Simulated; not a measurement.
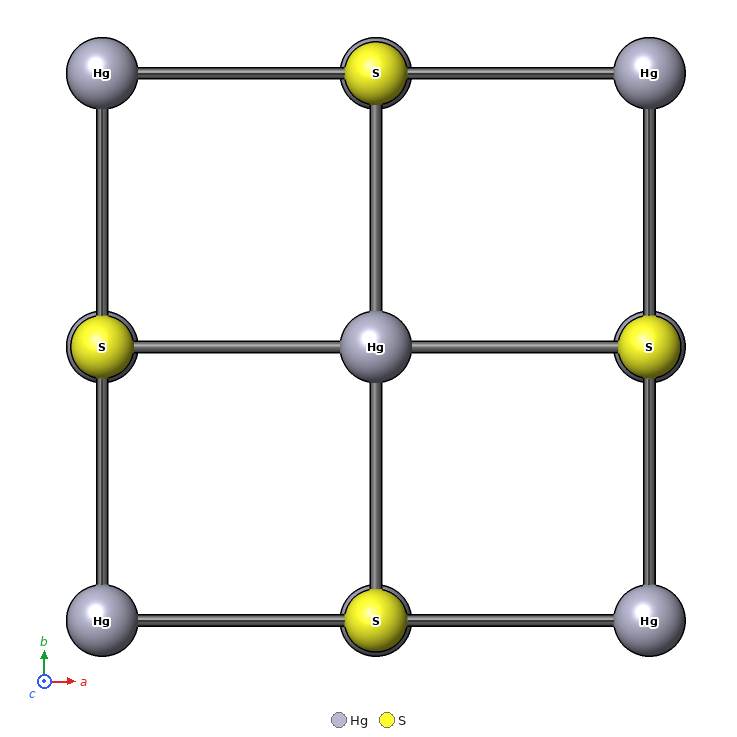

Figure: ball-and-stick view along the c axis. The box is the conventional unit cell; atoms on or close to its faces, edges and corners are drawn wherever they repeat.

Size of the cell: a = 5.57 Å, b = 5.57 Å, c = 5.57 Å, α = 90.00°, β = 90.00°, γ = 90.00°.

The bonds drawn are Hg–S up to 3.08 Å (cut-off distances).

The composition is HgS.

Give the crystal system and centring.

Answer. Face-centred cubic.

Which atoms are bonded to S?

Answer. Six Hg in an octahedral arrangement at about 2.8 Å.

How do the bonded atoms link up through the crystal?

Answer. The bonds build a three-dimensional framework.

Provenance: a structure listed in the Materials Project. The cell was then strained or its atoms displaced on purpose. It went into a calculation with the program.

Time and hardware: the PBE single point behind this (2 atoms in its input) took 8.1 s (wall time) on one thread (processor not recorded). The program was a development build.
